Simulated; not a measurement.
This input was run:

```
crystal:
  lattice:
    - [-1.83855, 1.83855, 3.0941]
    - [1.83855, -1.83855, 3.0941]
    - [1.83855, 1.83855, -3.0941]
  atoms:
    - { symbol: "Y", position: [0.0, 0.0, 0.0] }
    - { symbol: C, position: [0.3951, 0.3951, 0.0] }
    - { symbol: C, position: [0.6049, 0.6049, 0.0] }
kpoints:
  mp_grid: { grid: [10, 10, 13] }
  band_path:
    path:
      - [0.0, 0.0, 0.0]
      - [0.0, 0.0, 0.5]
      - [0.25, 0.25, 0.25]
      - [0.0, 0.5, 0.0]
      - [0.0, 0.0, 0.0]
      - [0.5, 0.5, -0.5]
      - [0.3382718457, 0.6617281543, -0.3382718457]
      - [-0.3382718457, 0.3382718457, 0.3382718457]
      - [0.0, 0.0, 0.0]
    npoints: 8
scf:
  occupations: { method: fermi_dirac, width: 0.05 }
hamiltonian:
  xc: pbe
  pseudopotentials: { kind: all_electron, datasets: crystal }
output:
  forces: true
  stress: true
  eigenvalues: true
  efg: { contact_densities: true }
```

Predict the main features of the band structure. The path is Γ–X–P–N–Γ–M–S–S0–Γ.

A metal: 2 bands cross the Fermi level along this path. Bands cross the Fermi level on Γ–X, X–P, P–N, N–Γ, Γ–M, M–S and S0–Γ, and not on S–S0. At S0 the nearest levels lie 3.34 eV below and 1.75 eV above the Fermi level.

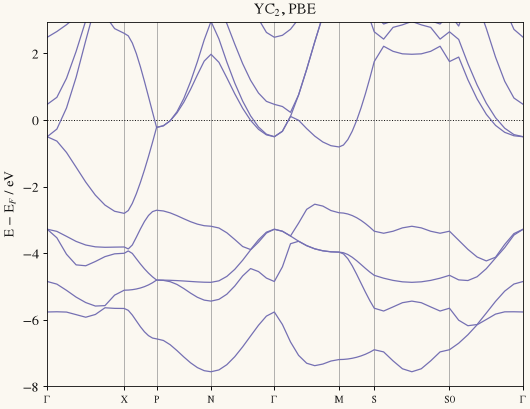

Band structure. Energies are counted from the Fermi level. The path runs straight from each named point to the next.

Figure made from data computed with an electronic-structure code.

Run time: the run behind this (3 atoms in its input) took 95 s of wall time on one thread (processor not recorded). The program was a development build.
